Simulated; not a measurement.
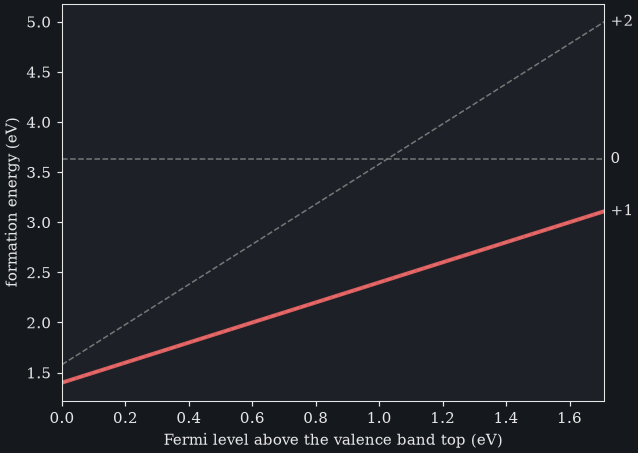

Calculation: charge states of a point defect in a periodic supercell, each relaxed, energies over the elements' standard states with the Fermi level at the host's valence band top, point-charge and potential alignment terms added, no band filling term, levels over that top; plane waves with PAW datasets; energies extrapolated to zero smearing. Level: PBE, allowed.

```json
{"setting": "host atoms in supercell", "value": "48"}
{"setting": "wave cutoff", "value": "420 eV"}
{"setting": "k mesh", "value": "3×3×3"}
{"setting": "occupations", "value": "Gaussian"}
{"setting": "smearing width", "value": "0.01 eV"}
{"setting": "k shift", "value": "(0, 0, 0) (mesh steps)"}
{"setting": "start displacement", "value": "0 Å"}
{"setting": "defect kind", "value": "vacancy"}
{"setting": "removed element", "value": "N"}
{"setting": "added element", "value": "none"}
{"setting": "defect place", "value": "(0.6667, 0.3333, 0.8759) (fraction of the host cell vector)"}
{"setting": "host gap", "value": "1.71 eV"}
{"setting": "static dielectric xx yy zz", "value": "(10.49, 10.49, 11.69)"}
```

Cell as given: a = 3.218 Å, b = 3.218 Å, c = 5.243 Å, α = 90.00°, β = 90.00°, γ = 120.00°; 4 atoms.

Figure. Formation energy of each charge state against the Fermi level for vacancy (removed N) in GaN. The thick line follows the lowest charge state; the axis spans the host's computed gap.

Of the charges run, +1 is the lowest at every Fermi level in the gap, so no transition level between them lies inside it. Of the charges run, the lowest is +1 at the valence band top, +1 at mid-gap and +1 at the conduction band bottom, 1.71 eV higher. With the Fermi level at mid-gap the formation energy is 2.3 eV against the elements' standard states.

Limits of the calculation: charged cell in a neutralising background; coarse k mesh; fractional moment from partly filled bands; narrow smearing for a metal; odd k mesh can miss points on the zone edge; potential alignment in doubt; small supercell; starting moments lost; symmetry that the supercell leaves at the site kept.

Wall time of the runs: PBE single point (48 atoms), 35 s on 4 threads of Arm Neoverse V1; PBE relaxation (3 runs, 47 atoms), 1.9 to 6.7 min each on 4 threads of Intel Xeon Platinum 8259CL (Skylake/Cascade Lake). Launch command of the longest: `dft run input.yaml --threads 4 --pin off --max-ram 10240MiB --backend cpu --events-out ev --progress --plain --runs-dir out`. This isn't a like-for-like benchmark. The machines were shared with other jobs. The program was a development build.
